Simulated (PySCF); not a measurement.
Single-point calculation, with input and output: Mo (part 2 of 2)

Continued. System: Mo (Im-3m, 1 atom in the cell). Method: Kohn-Sham DFT of a periodic cell in Gaussian orbitals, PBEsol, DZVP-MOLOPT-SR/GTH-PBE, no spin polarisation (PySCF 2.14.0); 4×4×4 k-mesh, fermi-dirac of 0.05 eV. The structure derives from a Materials Project entry. Its volume is 0.96 times that of the source entry. It belongs to a series of runs on one base structure; here: volume scaled by 0.96.

Geometry of the input (Å; fractional positions):
```
-1.5624  1.5624  1.5624
1.5624  -1.5624  1.5624
1.5624  1.5624  -1.5624
Mo 0.0000  0.0000  0.0000
```

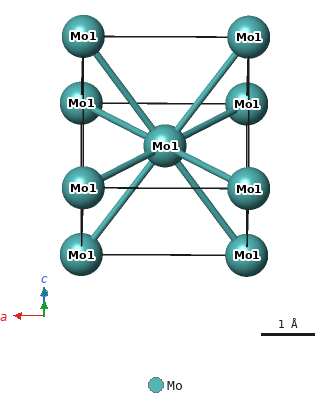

**Figure 1.** The structure (ball-and-stick view of the cell 2 times as large as that of the calculation, set on its symmetry axes, seen at an oblique angle; atoms are numbered from 1 in the order of the input). An atom can appear more than once, as a periodic image.

**Log, continued**
```
k-points in IBZ                         weights
  0:  0.000000,  0.000000,  0.000000    1/64
  1:  0.000000,  0.000000,  0.250000    1/64
  2:  0.000000,  0.000000,  0.500000    1/64
  3:  0.000000,  0.000000,  0.750000    1/64
  4:  0.000000,  0.250000,  0.000000    1/64
  5:  0.000000,  0.250000,  0.250000    1/64
  6:  0.000000,  0.250000,  0.500000    1/64
  7:  0.000000,  0.250000,  0.750000    1/64
  8:  0.000000,  0.500000,  0.000000    1/64
  9: -0.000000,  0.500000,  0.250000    1/64
 10:  0.000000,  0.500000,  0.500000    1/64
 11:  0.000000,  0.500000,  0.750000    1/64
 12: -0.000000,  0.750000,  0.000000    1/64
 13:  0.000000,  0.750000,  0.250000    1/64
 14: -0.000000,  0.750000,  0.500000    1/64
 15:  0.000000,  0.750000,  0.750000    1/64
 16:  0.250000, -0.000000, -0.000000    1/64
 17:  0.250000, -0.000000,  0.250000    1/64
 18:  0.250000,  0.000000,  0.500000    1/64
 19:  0.250000,  0.000000,  0.750000    1/64
 20:  0.250000,  0.250000, -0.000000    1/64
 21:  0.250000,  0.250000,  0.250000    1/64
 22:  0.250000,  0.250000,  0.500000    1/64
 23:  0.250000,  0.250000,  0.750000    1/64
 24:  0.250000,  0.500000,  0.000000    1/64
 25:  0.250000,  0.500000,  0.250000    1/64
 26:  0.250000,  0.500000,  0.500000    1/64
 27:  0.250000,  0.500000,  0.750000    1/64
 28:  0.250000,  0.750000,  0.000000    1/64
 29:  0.250000,  0.750000,  0.250000    1/64
 30:  0.250000,  0.750000,  0.500000    1/64
 31:  0.250000,  0.750000,  0.750000    1/64
 32:  0.500000, -0.000000, -0.000000    1/64
 33:  0.500000, -0.000000,  0.250000    1/64
 34:  0.500000, -0.000000,  0.500000    1/64
 35:  0.500000,  0.000000,  0.750000    1/64
 36:  0.500000,  0.250000, -0.000000    1/64
 37:  0.500000,  0.250000,  0.250000    1/64
 38:  0.500000,  0.250000,  0.500000    1/64
 39:  0.500000,  0.250000,  0.750000    1/64
 40:  0.500000,  0.500000, -0.000000    1/64
 41:  0.500000,  0.500000,  0.250000    1/64
 42:  0.500000,  0.500000,  0.500000    1/64
 43:  0.500000,  0.500000,  0.750000    1/64
 44:  0.500000,  0.750000, -0.000000    1/64
 45:  0.500000,  0.750000,  0.250000    1/64
 46:  0.500000,  0.750000,  0.500000    1/64
 47:  0.500000,  0.750000,  0.750000    1/64
 48:  0.750000, -0.000000, -0.000000    1/64
 49:  0.750000, -0.000000,  0.250000    1/64
 50:  0.750000, -0.000000,  0.500000    1/64
 51:  0.750000, -0.000000,  0.750000    1/64
 52:  0.750000,  0.250000, -0.000000    1/64
 53:  0.750000,  0.250000,  0.250000    1/64
 54:  0.750000,  0.250000,  0.500000    1/64
 55:  0.750000,  0.250000,  0.750000    1/64
 56:  0.750000,  0.500000, -0.000000    1/64
 57:  0.750000,  0.500000,  0.250000    1/64
 58:  0.750000,  0.500000,  0.500000    1/64
 59:  0.750000,  0.500000,  0.750000    1/64
 60:  0.750000,  0.750000,  0.000000    1/64
 61:  0.750000,  0.750000,  0.250000    1/64
 62:  0.750000,  0.750000,  0.500000    1/64
 63:  0.750000,  0.750000,  0.750000    1/64

******** <class 'pyscf.scf.hf.SmearingKsymAdaptedKRKS_Scanner'> ********
method = SmearingKsymAdaptedKRKS_Scanner
initial guess = minao
damping factor = 0
level_shift factor = 0
DIIS = <class 'pyscf.scf.diis.CDIIS'>
diis_start_cycle = 1
diis_space = 8
diis_damp = 0
SCF conv_tol = 1e-07
SCF conv_tol_grad = None
SCF max_cycles = 60
direct_scf = True
direct_scf_tol = 1e-13

******** PBC SCF flags ********
N kpts (BZ) = 64
N kpts (IBZ) = 64
Exchange divergence treatment (exxdiv) = ewald
    madelung (= occupied orbital energy shift) = 0.15407346564788488
    Total energy shift due to Ewald probe charge = -1/2 * Nelec*madelung = -1.07851425954
DF object = <pyscf.pbc.df.fft.FFTDF object>
XC functionals = pbesol
small_rho_cutoff = 0
Uniform grid, mesh = [23 23 23]
Set gradient conv threshold to 0.000316228
nelec by numeric integration = 14.000009650132668
init E= -67.7672838278663
    sigma = 0.00183747  Optimized mu = 0.902058843413  entropy = 0.00546489766501
nelec by numeric integration = 13.999999999999979
    Total E(T) = -67.9963479992965  Free energy = -67.996358040882  E0 = -67.9963530200892
cycle= 1 E= -67.9963479992965  delta_E= -0.229  |g|= 4.71  |ddm|= 30.7
    sigma = 0.00183747  Optimized mu = 0.726942912527  entropy = 0.000316034021114
nelec by numeric integration = 14.000000000000002
    Total E(T) = -68.0472760218542  Free energy = -68.0472766025572  E0 = -68.0472763122057
cycle= 2 E= -68.0472760218542  delta_E= -0.0509  |g|= 3.55  |ddm|= 33.1
    sigma = 0.00183747  Optimized mu = 0.807746329603  entropy = 0.00053082733906
nelec by numeric integration = 13.999999999999988
    Total E(T) = -68.1555490484698  Free energy = -68.1555500238491  E0 = -68.1555495361594
cycle= 3 E= -68.1555490484698  delta_E= -0.108  |g|= 0.066  |ddm|= 14.4
    sigma = 0.00183747  Optimized mu = 0.805273858926  entropy = 0.000526944408299
nelec by numeric integration = 13.999999999999991
    Total E(T) = -68.155579253165  Free energy = -68.1555802214096  E0 = -68.1555797372873
cycle= 4 E= -68.155579253165  delta_E= -3.02e-05  |g|= 0.00299  |ddm|= 0.26
    sigma = 0.00183747  Optimized mu = 0.805201923703  entropy = 0.00052606332791
nelec by numeric integration = 13.999999999999988
    Total E(T) = -68.1555793382813  Free energy = -68.1555803049069  E0 = -68.1555798215941
cycle= 5 E= -68.1555793382813  delta_E= -8.51e-08  |g|= 2.45e-05  |ddm|= 0.0117
    sigma = 0.00183747  Optimized mu = 0.805200967692  entropy = 0.000526056549414
```

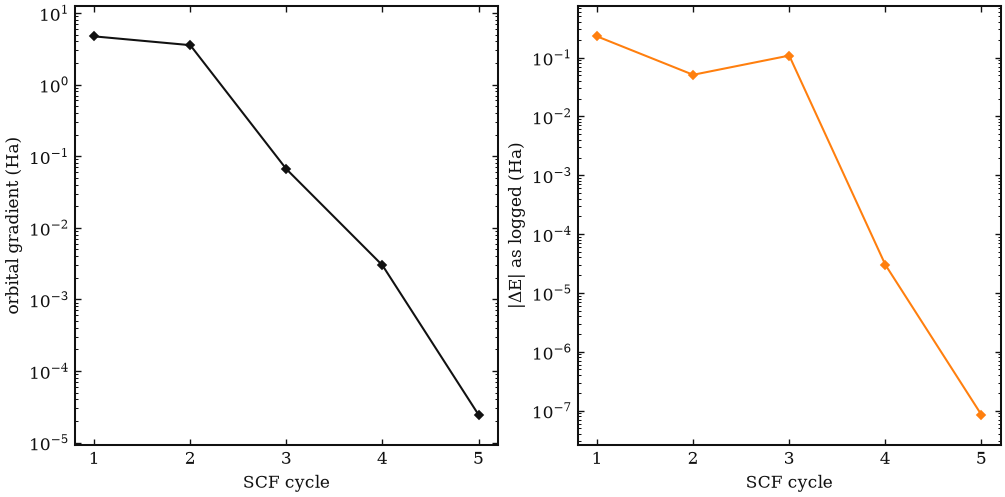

**Figure 2.** Convergence of the self-consistent field: orbital gradient and size of the energy change against the SCF cycle. The residual falls at every step.

```
nelec by numeric integration = 13.999999999999988
    Total E(T) = -68.1555793382956  Free energy = -68.1555803049087  E0 = -68.1555798216022
Extra cycle  E= -68.1555793382956  delta_E= -1.43e-11  |g|= 2.01e-05  |ddm|= 0.000174
converged SCF energy = -68.1555793382956
ASE energy = -1854.60777879 eV
levels (eV)
k  0.0000  0.0000  0.0000   -40.585 -12.680 -12.680 -12.680 14.649 20.656 20.656 20.656 23.802 23.802 39.747 39.747
k  0.0000  0.0000  0.2500   -40.445 -13.472 -12.927 -12.686 16.646 19.463 20.436 23.184 23.245 23.959 39.162 39.630
k  0.0000  0.0000  0.5000   -40.302 -14.210 -13.165 -12.694 16.516 18.519 23.761 23.843 24.487 27.084 34.193 36.234
k  0.0000  0.0000  0.7500   -40.445 -13.472 -12.927 -12.686 16.646 19.463 20.436 23.184 23.245 23.959 39.162 39.630
k  0.0000  0.2500  0.0000   -40.445 -13.472 -12.927 -12.686 16.646 19.463 20.436 23.184 23.245 23.959 39.162 39.630
k  0.0000  0.2500  0.2500   -40.302 -13.933 -13.328 -12.842 17.919 18.960 20.278 23.432 24.663 28.597 35.096 36.692
k  0.0000  0.2500  0.5000   -40.302 -13.933 -13.328 -12.842 17.919 18.960 20.278 23.432 24.663 28.597 35.096 36.692
k  0.0000  0.2500  0.7500   -40.445 -13.472 -12.927 -12.686 16.646 19.463 20.436 23.184 23.245 23.959 39.162 39.630
k  0.0000  0.5000  0.0000   -40.302 -14.210 -13.165 -12.694 16.516 18.519 23.761 23.843 24.487 27.084 34.193 36.234
k -0.0000  0.5000  0.2500   -40.302 -13.933 -13.328 -12.842 17.919 18.960 20.278 23.432 24.663 28.597 35.096 36.692
k  0.0000  0.5000  0.5000   -40.302 -14.210 -13.165 -12.694 16.516 18.519 23.761 23.843 24.487 27.084 34.193 36.234
k  0.0000  0.5000  0.7500   -40.302 -13.933 -13.328 -12.842 17.919 18.960 20.278 23.432 24.663 28.597 35.096 36.692
k -0.0000  0.7500  0.0000   -40.445 -13.472 -12.927 -12.686 16.646 19.463 20.436 23.184 23.245 23.959 39.162 39.630
k  0.0000  0.7500  0.2500   -40.445 -13.472 -12.927 -12.686 16.646 19.463 20.436 23.184 23.245 23.959 39.162 39.630
k -0.0000  0.7500  0.5000   -40.302 -13.933 -13.328 -12.842 17.919 18.960 20.278 23.432 24.663 28.597 35.096 36.692
k  0.0000  0.7500  0.7500   -40.302 -13.933 -13.328 -12.842 17.919 18.960 20.278 23.432 24.663 28.597 35.096 36.692
k  0.2500 -0.0000 -0.0000   -40.445 -13.472 -12.927 -12.686 16.646 19.463 20.436 23.184 23.245 23.959 39.162 39.630
k  0.2500 -0.0000  0.2500   -40.302 -13.933 -13.328 -12.842 17.919 18.960 20.278 23.432 24.663 28.597 35.096 36.692
k  0.2500  0.0000  0.5000   -40.302 -13.933 -13.328 -12.842 17.919 18.960 20.278 23.432 24.663 28.597 35.096 36.692
k  0.2500  0.0000  0.7500   -40.445 -13.472 -12.927 -12.686 16.646 19.463 20.436 23.184 23.245 23.959 39.162 39.630
k  0.2500  0.2500 -0.0000   -40.302 -13.933 -13.328 -12.842 17.919 18.960 20.278 23.432 24.663 28.597 35.096 36.692
k  0.2500  0.2500  0.2500   -40.280 -13.458 -13.458 -13.458 19.346 19.346 19.346 24.600 24.600 32.108 34.292 34.292
k  0.2500  0.2500  0.5000   -40.302 -13.933 -13.328 -12.842 17.919 18.960 20.278 23.432 24.663 28.597 35.096 36.692
k  0.2500  0.2500  0.7500   -40.324 -13.502 -13.196 -13.196 18.189 19.210 21.427 21.427 22.981 25.646 40.102 41.231
k  0.2500  0.5000  0.0000   -40.302 -13.933 -13.328 -12.842 17.919 18.960 20.278 23.432 24.663 28.597 35.096 36.692
k  0.2500  0.5000  0.2500   -40.302 -13.933 -13.328 -12.842 17.919 18.960 20.278 23.432 24.663 28.597 35.096 36.692
k  0.2500  0.5000  0.5000   -40.200 -13.975 -13.454 -13.227 17.465 18.554 21.265 22.392 26.673 30.039 33.323 37.253
k  0.2500  0.5000  0.7500   -40.200 -13.975 -13.454 -13.227 17.465 18.554 21.265 22.392 26.673 30.039 33.323 37.253
k  0.2500  0.7500  0.0000   -40.445 -13.472 -12.927 -12.686 16.646 19.463 20.436 23.184 23.245 23.959 39.162 39.630
k  0.2500  0.7500  0.2500   -40.324 -13.502 -13.196 -13.196 18.189 19.210 21.427 21.427 22.981 25.646 40.102 41.231
k  0.2500  0.7500  0.5000   -40.200 -13.975 -13.454 -13.227 17.465 18.554 21.265 22.392 26.673 30.039 33.323 37.253
k  0.2500  0.7500  0.7500   -40.324 -13.502 -13.196 -13.196 18.189 19.210 21.427 21.427 22.981 25.646 40.102 41.231
k  0.5000 -0.0000 -0.0000   -40.302 -14.210 -13.165 -12.694 16.516 18.519 23.761 23.843 24.487 27.084 34.193 36.234
k  0.5000 -0.0000  0.2500   -40.302 -13.933 -13.328 -12.842 17.919 18.960 20.278 23.432 24.663 28.597 35.096 36.692
k  0.5000 -0.0000  0.5000   -40.302 -14.210 -13.165 -12.694 16.516 18.519 23.761 23.843 24.487 27.084 34.193 36.234
k  0.5000  0.0000  0.7500   -40.302 -13.933 -13.328 -12.842 17.919 18.960 20.278 23.432 24.663 28.597 35.096 36.692
k  0.5000  0.2500 -0.0000   -40.302 -13.933 -13.328 -12.842 17.919 18.960 20.278 23.432 24.663 28.597 35.096 36.692
k  0.5000  0.2500  0.2500   -40.302 -13.933 -13.328 -12.842 17.919 18.960 20.278 23.432 24.663 28.597 35.096 36.692
k  0.5000  0.2500  0.5000   -40.200 -13.975 -13.454 -13.227 17.465 18.554 21.265 22.392 26.673 30.039 33.323 37.253
k  0.5000  0.2500  0.7500   -40.200 -13.975 -13.454 -13.227 17.465 18.554 21.265 22.392 26.673 30.039 33.323 37.253
Mulliken charges [-0.]
```
